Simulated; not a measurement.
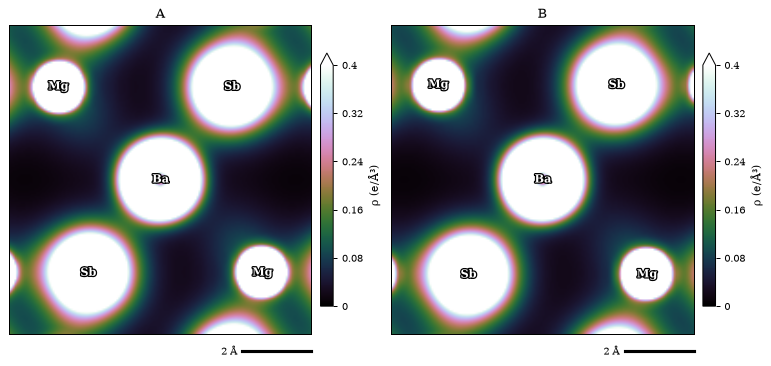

BaMg2Sb2. The valence charge density (pseudo) of two cells that differ in size, on the (110) plane of each (indices in the axes of the calculation cell), at one length scale and on one colour scale; one has 29.7 and the other 31.5 Å³ an atom.

Space group P-3m1.

Method: DFT LDA, scalar-relativistic, plane waves, PAW.

In a PAW calculation such maps are meaningful between the atoms, not at the nuclei.

Question: Which panel shows the smaller cell, and what does the compression change?

Answer: Panel A is the smaller cell, by 6 % in volume. From the larger cell to the smaller, Ba–Sb goes from 3.48 to 3.40 Å, and the density at its midpoint from 0.13 to 0.15 e/Å³; the pressure goes from −1.2 to 1.4 GPa.

Of two timed runs behind this (LDA fixed-volume relaxation; inputs of 5 atoms), the shorter needed 31 s of wall time and the longer 32 s, on one thread of Arm Neoverse V2. The hosts were shared with other jobs. The program was a development build.
